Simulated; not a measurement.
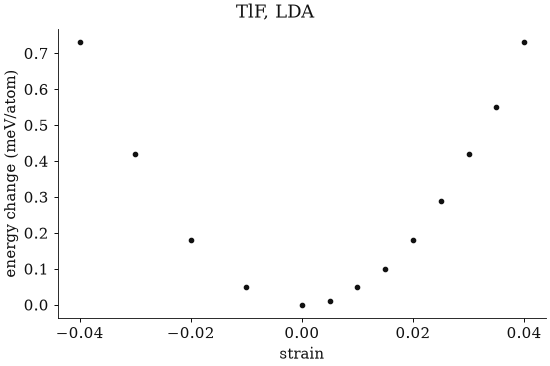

Plotted: energy change against strain for TlF, space group Fmmm (No. 69).

Starting cell:
```
CELL_PARAMETERS angstrom
0.00000 2.74750 3.04000
2.59000 0.00000 3.04000
2.59000 2.74750 0.00000
ATOMIC_POSITIONS crystal
Tl 0.00000 0.00000 0.00000
F 0.50000 0.50000 0.50000
```

Computed with an electronic-structure code: homogeneous strain of a crystal along one Voigt pattern with engineering shear, fractional coordinates fixed, by plane-wave density functional theory with PAW datasets, free energies less that of the undisturbed cell, pressure positive in compression; scalar-relativistic. Level: LDA, no spin polarisation.

- wave cutoff: 420 eV
- k mesh: 8×8×8
- occupations: Gaussian
- smearing width: 0.05 eV
- k shift: (0, 0, 0) (mesh steps)
- start: as given
- strain pattern: (0, 0, 0, 0, 0, 1) (xx yy zz yz xz xy with engineering shear)

The points at strain −0.03, −0.01, 0.02 and 0.04 follow from computed ones by symmetry.

From this curve and the settings, what does the calculation give for the tensile stress summed over the strain pattern, pressure and gap on the k mesh at the same points?

The tensile stress summed over the strain pattern rises from −0.288 GPa at strain −0.040 to 0.288 GPa at 0.040, and changes sign near 0.000. The pressure goes from −1.926 GPa at strain −0.040 to −1.926 GPa at 0.040, not monotonically, with a high of −1.907 GPa at 0.000. The gap on the k mesh stays open and runs from 1.729 eV at strain −0.040 to 1.729 eV at 0.040, with its largest value, 1.787 eV, at 0.000.

```csv
strain,tensile stress summed over the strain pattern (GPa),pressure (GPa),gap on the k mesh (eV)
-0.040,-0.288,-1.926,1.729
-0.030,-0.215,-1.918,1.745
-0.020,-0.143,-1.912,1.759
-0.010,-0.071,-1.908,1.774
0.000,0.000,-1.907,1.787
0.005,0.036,-1.908,1.781
0.010,0.071,-1.908,1.774
0.015,0.107,-1.910,1.767
0.020,0.143,-1.912,1.759
0.025,0.179,-1.915,1.752
0.030,0.215,-1.918,1.745
0.035,0.251,-1.921,1.737
0.040,0.288,-1.926,1.729
```

Limits of the calculation: reference crystal is not relaxed.

Time and hardware: 9 of the runs behind this (LDA single point; inputs of 2 atoms) needed 3.1 to 6.1 s of wall time each (median 4.5 s), on one thread of Arm Neoverse V1. Launch command: `dft run input.yaml --threads 1 --pin off --max-ram 2560MiB --backend cpu --events-out ev --progress --plain --runs-dir out`. The hosts were shared, so the times are rough. The program was a development build.
